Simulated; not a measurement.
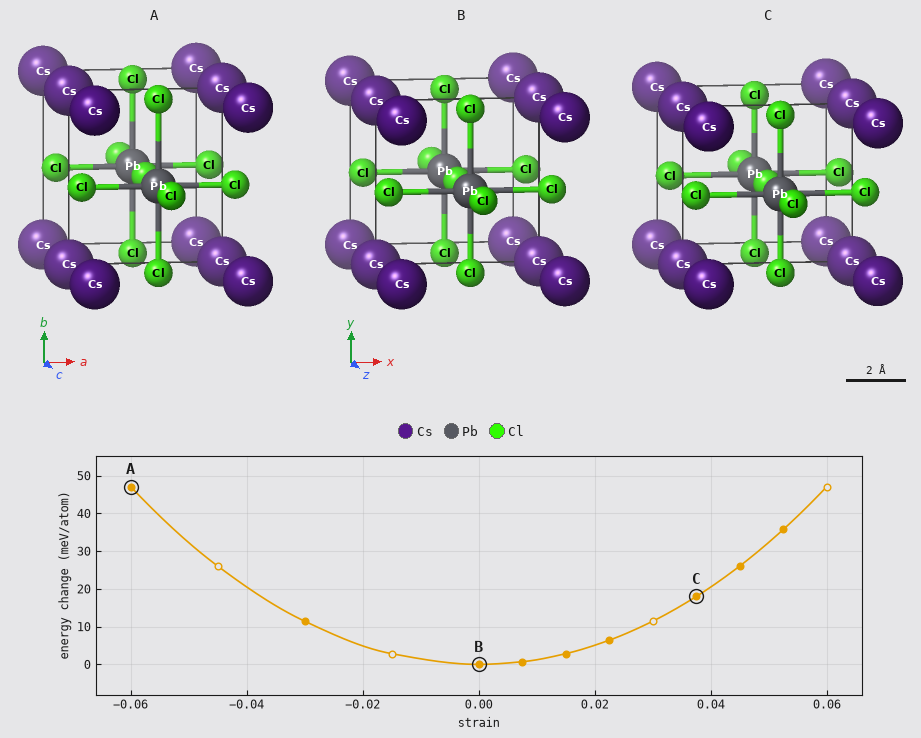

A scan of a crystal of CsPbCl$_{3}$ (Pm-3m): the cell is strained along x and oppositely along y, with the atoms kept at their fractional coordinates. x, y and z are the Cartesian axes of the input. The lettered frames are marked on the plot. Hollow markers are points alike by symmetry, not computed again. Style: ball-and-stick. Shown: the cell of the calculation, repeated 1 × 1 × 2 with one cell outlined, along the c axis, with a slight tilt.

Theory: DFT PBE, scalar-relativistic, plane waves, PAW. Settings: plane-wave cutoff 420 eV; k-point mesh 6 × 6 × 6; occupations gaussian; smearing width 0.05 eV; no spin polarisation. Energies (free energies at the smearing named) are counted from the cell as listed in its source, which wasn't relaxed.

**Read off the main features of the energy profile.**

The lowest computed point lies at the strain 0.00 (0.0 meV/atom). The unrelaxed reference is under a pressure of 1.8 GPa. The distortion takes the space group from Pm-3m to Pmmm. At the strain −0.06 the cell of the drawing goes a 5.605 → 5.269 Å, b 5.605 → 5.941 Å.

Run times: 9 of the runs behind this (PBE single point; inputs of 5 atoms) needed 7.1 to 27 s of wall time each (median 20 s), on one thread of Arm Neoverse V1. Launch command: `dft run input.yaml --threads 1 --pin off --max-ram 2560MiB --backend cpu --events-out ev --progress --plain --runs-dir out`. The hosts were shared with other jobs. The program was a development build.
